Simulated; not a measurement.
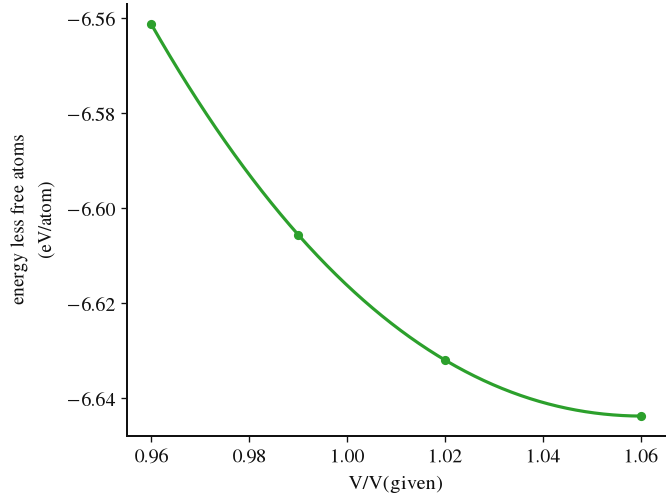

The figure shows the energy less free atoms against V/V(given).

How it was computed, with an electronic-structure code: periodic Kohn-Sham DFT of a crystal at fixed atoms, scaled to the stated factor times the given cell; pressure positive in compression, energy less spherical unpolarised free atoms. Level: PBE.

For which of these solids was it computed?
A. Zr, Pm-3m (No. 221), 24.9 Å³/atom
B. CuO, F-43m (No. 216), 11.6 Å³/atom
C. MoSe₂, R3m (No. 160), 20.2 Å³/atom

Answer. C, MoSe₂: energy less free atoms from −6.6437 eV/atom to −6.5612 eV/atom. The others give: CuO, energy less free atoms from −4.8030 eV/atom to −4.7831 eV/atom, V0 11.57 Å³/atom, B0 137 GPa; Zr, energy less free atoms from −6.4222 eV/atom to −6.4077 eV/atom, V0 24.91 Å³/atom, B0 70.2 GPa.

For MoSe₂, limits of the calculation: the volumes run don't bracket the minimum of the energy, so any equilibrium value is extrapolated; the atomic fractions, and in a volume scan the shape, are frozen while scaling, which makes layered, chain and framework solids too stiff.

Timing: 14 timed runs behind this needed 14 s to 6.8 min of wall time each (median 42 s), on one thread of various AMD EPYC and Arm Neoverse processors. The hosts were shared, and the program was a development build.
